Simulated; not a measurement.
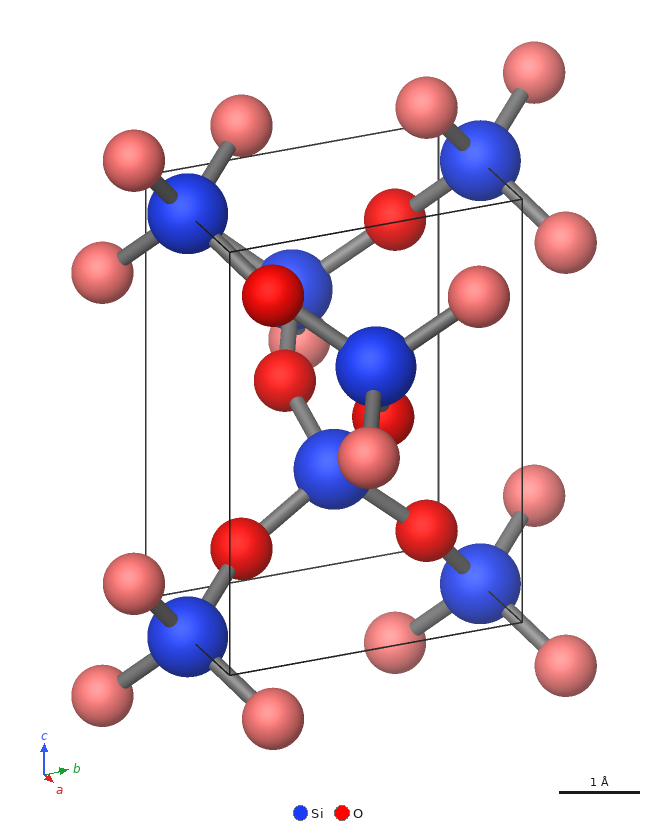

The figure gives a ball-and-stick picture of the atoms, viewed slightly off an axis. Lines trace the edges of the conventional unit cell. Every bond is drawn to its end, so some atoms lie outside the box, in fainter colours. Cell: a = 4.97 Å, b = 4.97 Å, c = 5.43 Å, α = 90.00°, β = 90.00°, γ = 120.00°.

Provenance: a measured structure from the Crystallography Open Database, scaled to 98.6 % of the listed volume; not relaxed. It went into a calculation with the program.

Give a description of the structure.

Chemical formula SiO$_{2}$. Its lattice is primitive hexagonal, its space group P6_222 (No. 180). It has 9 atoms to the cell (3 Si, 6 O). About every Si there are four O in a tetrahedral arrangement at about 1.6 Å. The O atoms are each bonded to two Si in a bent arrangement at about 1.6 Å. The bonds build a three-dimensional framework.

The calculation used DFT, PAW plane waves, PBE, with cutoff 420 eV, k-mesh 6×6×5, Methfessel-Paxton smearing of 0.016 eV, no spin polarisation.

Metal or not?

An insulator at this level, with a gap of 5.99 eV on the k-mesh.

Give the Bader charge of each element.

Si +3.33 e; O -1.67 e.

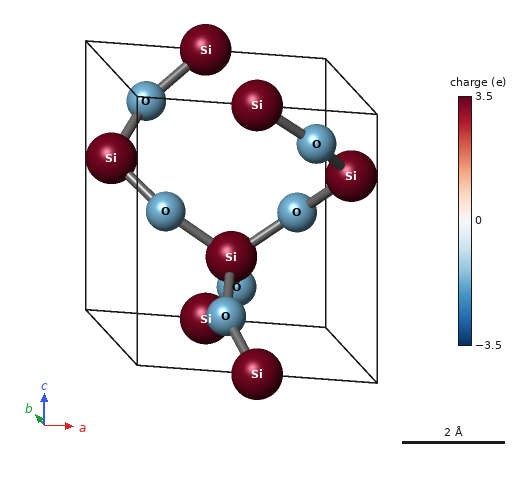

The atoms coloured by those charges. The run's cell of 9 atoms is drawn.

Are forces and stress small enough to call this relaxed?

No. The largest force is 0.65 eV/Å, on O. The pressure is 16.2 GPa, so the cell would expand.

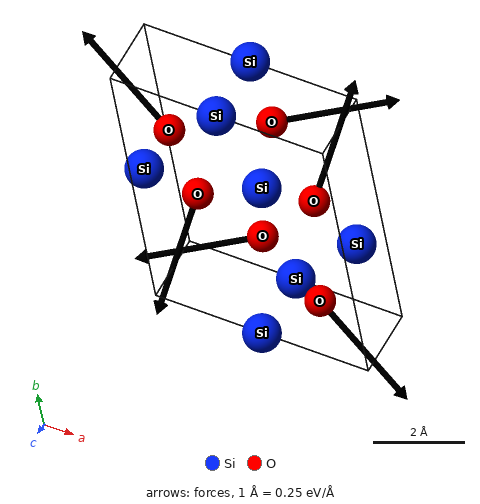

The forces as arrows. The run's cell of 9 atoms is drawn.

The run behind this (9 atoms in its input) took 95 s of wall time on one thread (processor not recorded). The program was a development build.
